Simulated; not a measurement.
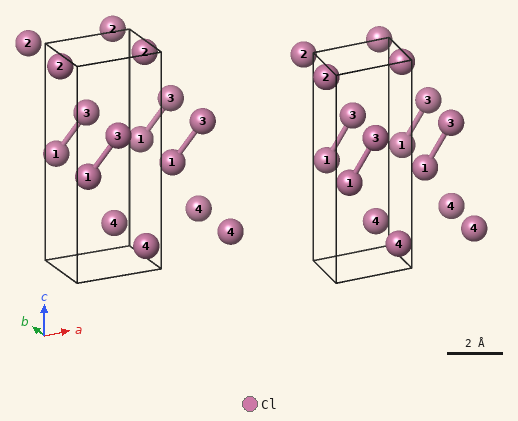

Two geometries of crystalline Cl (set up in Cmce), drawn at one scale. One is the start of a relaxation, the other its converged end. The picture is a ball-and-stick view of the cell of the calculation, repeated 2 × 2 × 1 with one cell outlined, seen slightly off an axis.

Theory: Kohn-Sham DFT of a periodic cell, PBEsol with D3(BJ), built-in PAW. Settings: plane-wave cutoff 420 eV; k-point mesh 7 × 7 × 4; occupations fermi-dirac; smearing width 0.05 eV; no spin polarisation; cell and atoms relaxed; force threshold 0.01 eV/Å; at most 40 steps.

Question: Which geometry has the lower energy?

Answer: The right one is the relaxed one. The run lets cell and atoms move. Over 8 accepted moves (10 points after the start) the energy falls by 0.182 eV per cell of the calculation. Largest force component: 0.17 eV/Å at the start, 0.0022 eV/Å at the end. Pressure: −1.52 GPa at the start and 0.01 GPa at the end. The line search rejected the trial step at point 2 of the run, counted from 0. At 1 point the geometry stayed and the basis and grid were re-selected for the new cell (energy shift of 0.3 meV per cell of the calculation at most each time). The largest moves relative to the cell, 0.097 Å, are those of Cl1, Cl2, Cl3 and Cl4. Cl4 goes along +c. The volume changes by −18.1 %, with a = b 3.867 → 3.699 Å (−4.3 %), c 8.210 → 7.878 Å (−4.0 %), γ 71.2° → 62.0°. Near-neighbour distances that change, for instance: Cl1–Cl3 2.016 → 2.037 Å. The space group stays Cmce (No. 64). Cost: 29 s on 2 threads of Intel(R) Xeon(R) Platinum 8259CL CPU @ 2.50GHz (Skylake/Cascade Lake), with other jobs on the host, peak memory 0.48 GiB.
